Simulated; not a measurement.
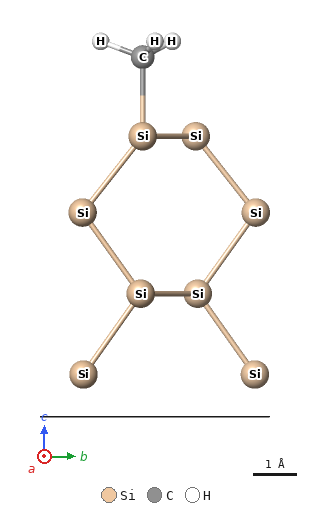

A slab of composition Si₁₆H₃C (cut from the Fd-3m phase), before the constrained relaxation. A ball-and-stick model of the cell of the calculation, outlined in the plane, without the vacuum (origin shifted), seen along the a axis.

Case: CH3 put at a top Si site. The slab is the (1 1 0) face of Si with CH3 on it. 8 atoms are held fixed.

Level of theory: DFT PBE+D3(BJ), scalar-relativistic, plane waves, PAW.

Input file:
```yaml
crystal:
  lattice:
    - [7.6671877214, 0.0, 0.0]
    - [0.0, 5.4215204304, 0.0]
    - [0.0, 0.0, 25.1231927472]
  atoms:
    - { symbol: Si, position: [0.25, 0.0, 0.3383327941] }
    - { symbol: Si, position: [0.75, 0.0, 0.3383327941] }
    - { symbol: Si, position: [0.5, 0.25, 0.3383327941] }
    - { symbol: Si, position: [0.0, 0.25, 0.3383327941] }
    - { symbol: Si, position: [0.5, 0.5, 0.4146287073] }
    - { symbol: Si, position: [0.0, 0.5, 0.4146287073] }
    - { symbol: Si, position: [0.75, 0.75, 0.4146287073] }
    - { symbol: Si, position: [0.25, 0.75, 0.4146287073] }
    - { symbol: Si, position: [0.75, 0.0039556614, 0.4912659872] }
    - { symbol: Si, position: [0.25, 0.0039556614, 0.4912659872] }
    - { symbol: Si, position: [0.0, 0.2460443386, 0.4912659872] }
    - { symbol: Si, position: [0.5, 0.2460443386, 0.4912659872] }
    - { symbol: Si, position: [0.0, 0.5088953787, 0.563282927] }
    - { symbol: Si, position: [0.5, 0.5088953787, 0.563282927] }
    - { symbol: Si, position: [0.25, 0.7411046213, 0.563282927] }
    - { symbol: Si, position: [0.75, 0.7411046213, 0.563282927] }
    - { symbol: C, position: [0.0, 0.5088953787, 0.6381141803], spin: 1.0 }
    - { symbol: H, position: [-0.031126648, 0.3251694617, 0.6529531365] }
    - { symbol: H, position: [0.1280720113, 0.5626361347, 0.6529531365] }
    - { symbol: H, position: [-0.0969453633, 0.6388805396, 0.6529531365] }
basis:
  ecutwfc: 420
kpoints:
  mp_grid: { grid: [4, 6, 1] }
hamiltonian:
  xc: pbe
  dispersion: d3bj
scf:
  occupations: { method: gaussian, width: 0.05 }
output:
  forces: true
  eigenvalues: true
  populations: true
  write_density: true
  write_potential: true
  elf: true
  volumetric_format: npy
magnetization:
  spin_polarized: true
relax:
  adjacent_minimum: "off"
  f_tol: 0.03
  max_steps: 70
  constraints: [{ sites: [0, 1, 2, 3, 4, 5, 6, 7] }]
efield:
  axis: 3
  dipole_correction: true
  ramp_width: 0.04
```

Launched with:
```bash
dft run input.yaml --threads 4 --pin off --max-ram 10240MiB --backend cpu --events-out ev --progress --plain --runs-dir out
```

Predict the outcome.

Answer. Over 16 accepted moves (18 points after the start) the energy falls by 1.194 eV per cell of the calculation. The largest force component left free by the constraints goes from 1.4 to 0.012 eV/Å. The line search rejected the trial step at point 13 of the run, counted from 0. 1 step only repeated the SCF at the same geometry. The forces were under the threshold at step 14 (counted from 0), but the run went on from there. The atom that moves furthest is H19 (2.17 Å at 73° to the normal (−c side)). Largest moves by element: H 2.17 Å, C 1.18 Å, Si 0.56 Å. The cell stays as it was. Near-neighbour distances that change, for instance: Si12–Si14 2.303 → 2.411 Å, Si11–Si13 2.303 → 2.360 Å, Si13–Si15 2.293 → 2.335 Å, Si10–Si12 2.323 → 2.357 Å. Bond angles that change, for instance: Si11–Si13–C17 141.8° → 109.1°, Si12–Si14–Si15 109.9° → 86.0°, Si15–Si13–C17 90.0° → 113.2°.

History of the run:

```tsv
step	E − E(0), meV/atom	largest force component, eV/Å	note
0	0.00	1.3741	
1	-22.23	0.5099	
2	-29.86	0.4486	
3	-34.56	0.3129	
4	-38.35	0.1904	
5	-41.93	0.2527	
6	-49.17	0.4659	
7	-55.30	0.3738	
8	-57.59	0.1938	
9	-58.62	0.1375	
10	-59.09	0.1820	
11	-59.36	0.2587	
12	-59.58	0.1171	
13	-59.12	0.1116	rejected
14	-59.66	0.0293	
15	-59.70	0.0336	
16	-59.71	0.0532	
17	-59.72	0.0122	
18	-59.72	0.0122	same geometry, SCF repeated
```

The end point in the same view:

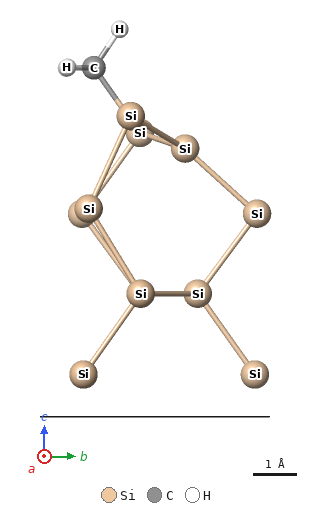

Limits of the set-up: the periodic images lie only 5.4 Å apart, so the values are limited by the cell's size.

Timing: a run of the PBE+D3(BJ) relaxation behind this (20 atoms in its input) needed 24 min (wall time) on 4 threads of Arm Neoverse V2, with a peak memory of 2.5 GiB. The host was shared with other jobs. The program was a development build.
